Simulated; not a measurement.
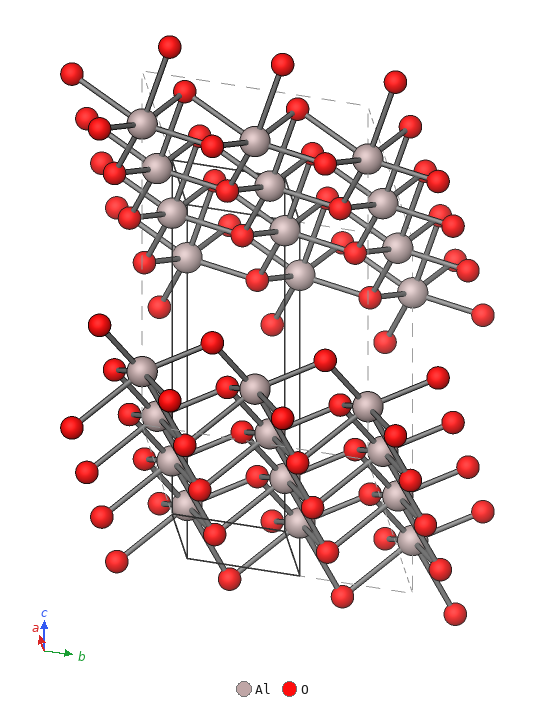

Crystal structure, ball-and-stick style, seen from a general direction. The conventional unit cell (solid box) is repeated to 3×2×1 cells. Some neighbours outside the box are added.

Its composition is Al2O3. It is primitive hexagonal, space group P-6m2 (No. 187). In the cell are 2 Al, 3 O, which makes 1 formula unit. The neighbours of Al are six O. O takes two kinds of site: 2h with three Al in a trigonal pyramidal arrangement; 1e with six Al in a trigonal prismatic arrangement. Some metal-metal contacts may not be counted. The contacts within bonding distance build Al2O3 layers parallel to (001).

The model was built from a structure listed in the Materials Project. The cell was then strained or its atoms displaced on purpose. An electronic-structure calculation with the program was run on it.

At this level of theory the cell isn't at rest (compressed, at 20 GPa and forces up to 1.8 eV/Å), so its distances can differ from those at equilibrium, the more so the softer the solid.
